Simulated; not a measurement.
## Electronic structure of Si in real space

```
Si
1.0
     2.76642    0.00000    0.00000
    -1.38321    2.39579    0.00000
     0.00000    0.00000    2.21310
Si
1
Direct
  0.00000 0.00000 0.00000
```

Space group P6/mmm; a cell that goes back to a database of computed crystals (as listed there, or changed since), not necessarily the ambient phase; computed pressure about 11 GPa in this cell.

Level of theory: DFT r2SCAN, scalar-relativistic, plane waves, PAW.

The density is the valence pseudo-density of a PAW calculation; it isn't the true density close to the nuclei.

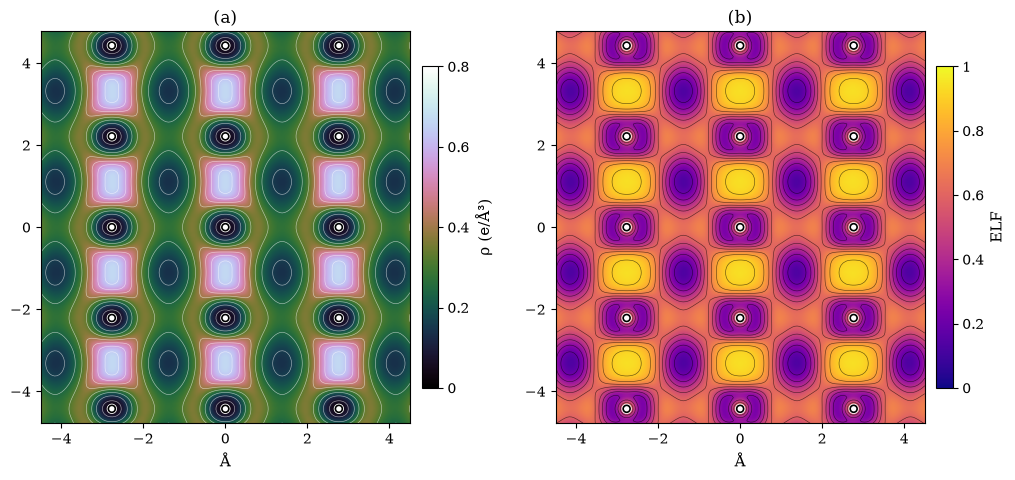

Figure 1. (a) valence electron density; (b) electron localisation function on the (010) plane of the conventional cell. Circles mark the nuclei in the plane (Si).

> Describe what can be read from this map.

The plane passes through Si nuclei.
Si–Si (2.21 Å): ρ at the midpoint is about 0.67 e/Å³; the ELF peaks at about 0.95 between the atoms.
Between the atoms the lowest density in this plane is 0.14 e/Å³.

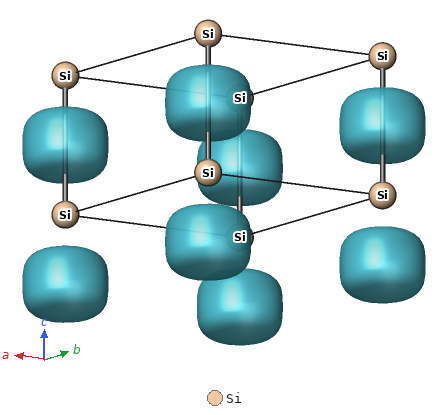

Figure 2. Isosurface of the ELF at 0.75 (cyan), seen at an oblique angle. Only the valence region is drawn (cores and ρ < 0.01 e/Å³ removed). Sticks mark near contacts.

> Identify the bonds, lone pairs and shells in this picture.

At this value the surface marks out one region between bonded Si–Si atoms, counted in one cell of 1 atoms. Any copies at cell faces, edges or corners count once.

> Metal or insulator at this level of theory?

It is gapless in this calculation (a metal or semimetal).

A run of the r2SCAN single point behind this needed 15 s of wall time on one thread of Arm Neoverse V1, with a peak memory of 0.42 GiB. Command: `dft run input.yaml --threads 1 --pin off --max-ram 2560MiB --backend cpu --events-out ev --progress --plain --runs-dir out`. The host was shared, and the program was a development build.
